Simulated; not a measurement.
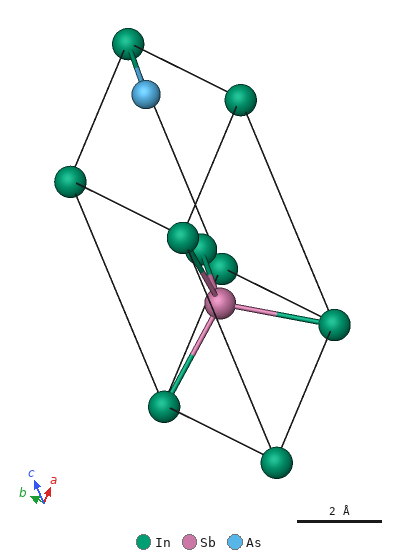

Ball-and-stick drawing of the structure, looking slightly off an axis. The frame is the simulation cell; atoms at its boundary are shown with their periodic copies.

This input was run:
```yaml
crystal:
  lattice:
    - [2.2679509119, 1.3094020695, 7.4130668641]
    - [-2.2679509119, 1.3094020695, 7.4130668641]
    - [0.0, -2.6188041389, 7.4130668641]
  atoms:
    - { symbol: In, position: [0.9951448492, 0.9951448492, 0.9951448492] }
    - { symbol: In, position: [0.5045985136, 0.5045985136, 0.5045985136] }
    - { symbol: Sb, position: [0.3755172408, 0.3755172408, 0.3755172408] }
    - { symbol: As, position: [0.8747393964, 0.8747393964, 0.8747393964] }
basis:
  ecutwfc: 420
kpoints:
  mp_grid: { grid: [12, 12, 12] }
  band_path:
    path:
      - [[0.0, 0.0, 0.0], [-0.5, -0.5, -0.5], [-0.5, -0.18746646, -0.81253354]]
      - [[-0.18746646, 0.18746646, -0.5], [0.0, 0.0, -0.5], [0.0, 0.0, 0.0], [0.0, 0.34373323, -0.34373323]]
      - [[-0.34373323, 0.0, -0.65626677], [-0.5, 0.0, -0.5], [0.0, 0.0, 0.0]]
    npoints: 14
hamiltonian:
  xc: pbe
scf:
  occupations: { method: gaussian, width: 0.1 }
  n_extra_bands: 10
output:
  forces: true
  stress: true
  eigenvalues: true
  populations: true
  dos: { projected: true, de: 0.02, nscf_kmesh: { grid: [18, 18, 18] } }
  bader: true
  write_density: true
  write_potential: true
  elf: true
  volumetric_format: npy
```
Run as:
```sh
dft run input.yaml --threads 1 --pin off --max-ram 2560MiB --backend cpu --events-out ev --progress --plain --runs-dir out
```

Method used: unnamed code, DFT PBE, scalar-relativistic, plane waves, PAW. It ran with E_cut = 420 eV, k-mesh 12×12×12, Gaussian smearing of 0.1 eV, no spin polarisation.

### Give the Bader charge of each element.

In +0.51 to +0.67 e; Sb -0.47 e; As -0.71 e.

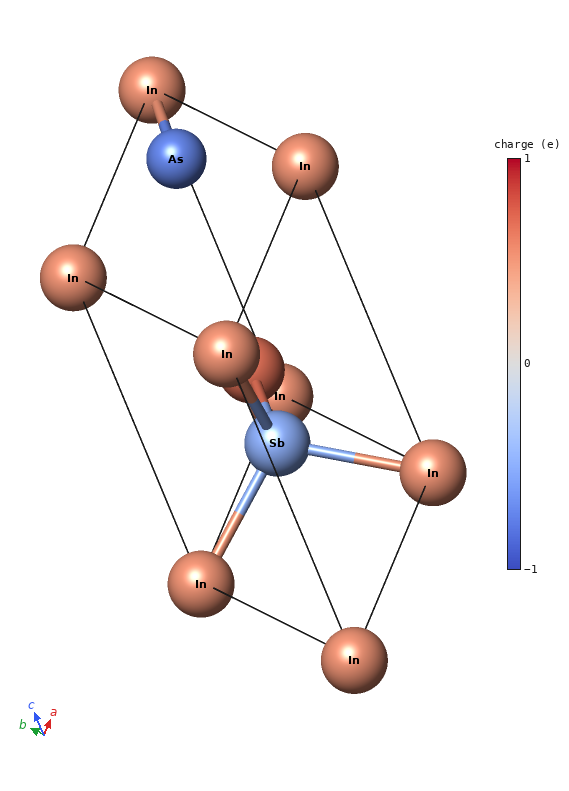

The atoms coloured by those charges.

The structure comes from a structure listed in the Materials Project. Earlier steps of the study may have refined or changed the cell and positions. It was the input of a calculation with the program.

A run of the PBE single point behind this (4 atoms in its input) took 8.4 min of wall time on one thread of Arm Neoverse V1. The host was shared, so the time is rough. The program was a development build.
